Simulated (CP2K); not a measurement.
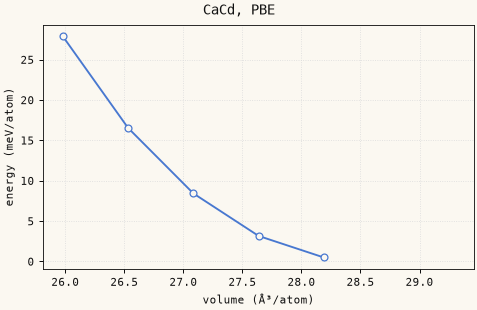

The picture above shows the energy against volume for CaCd, space group Pm-3m (No. 221).

Cell as given: a = 3.809 Å, b = 3.809 Å, c = 3.809 Å, α = 90.00°, β = 90.00°, γ = 90.00°; 2 atoms.

Computed with CP2K 2026.2: DFT in Gaussian orbitals with a plane-wave density, no spin polarisation; energies at scaled volumes of the given cell, shape and fractions fixed, counted from the fit's minimum, third-order Birch-Murnaghan fit. Level: PBE.

- k mesh: 7×7×7
- occupations: Fermi–Dirac
- smearing width: 0.05 eV
- potentials: GTH PBE with UZH TZVP basis
- density cutoff: 6123 eV
- program settings: ngrids 4, basis sets Cd TZVP-MOLOPT-PBE-GTH-q12, basis sets Ca TZVP-MOLOPT-PBE-GTH-q10, cutoff ry 450 Ry, rel cutoff ry 60 Ry

The points at volume 28.74 Å³/atom and 29.30 Å³/atom are left out of the plot. What values does the calculation give there?

| volume (Å³/atom) | energy (meV/atom) |
| --- | --- |
| 28.74 | 0.13 |
| 29.30 | 1.85 |

The PBE equation of state behind this (2 atoms in its input) needed 2.7 min (wall time) on one thread of Arm Neoverse V1. The host was shared, so the time is rough.
